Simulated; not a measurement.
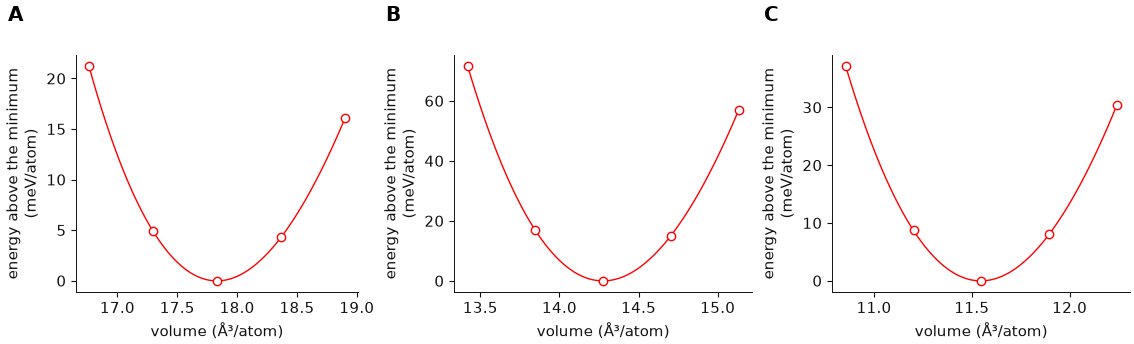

Each panel shows the energy above the minimum against volume for one of these solids: Ag, Fm-3m (No. 225); Cr, Im-3m (No. 229); Os, P6_3/mmc (No. 194).

Method: third-order Birch-Murnaghan fit to density functional energies at scaled volumes of the given relaxed cell, shape and atoms relaxed at each volume (as far as symmetry leaves them free); energies count from the fitted minimum; plane waves with PAW datasets, Γ-centred k mesh. Level: PBE, no spin polarisation.

Question: Match the panels to the solids.

Answer: A is Ag (energy above the minimum from 0.0 meV/atom to 21.2 meV/atom, V0 17.83 Å³/atom, B0 92 GPa); B is Os (energy above the minimum from 0.0 meV/atom to 71.6 meV/atom, V0 14.28 Å³/atom, B0 397 GPa); C is Cr (energy above the minimum from 0.0 meV/atom to 37.1 meV/atom, V0 11.55 Å³/atom, B0 258 GPa).

For Cr, limits of the calculation: no spin polarisation, a magnetic state may lie lower.

Run times: 15 of the runs behind this took 1.6 to 20 s of wall time each (median 2.7 s), on one thread of various Arm Neoverse and Intel Xeon processors. The hosts were shared, and the program was a development build.
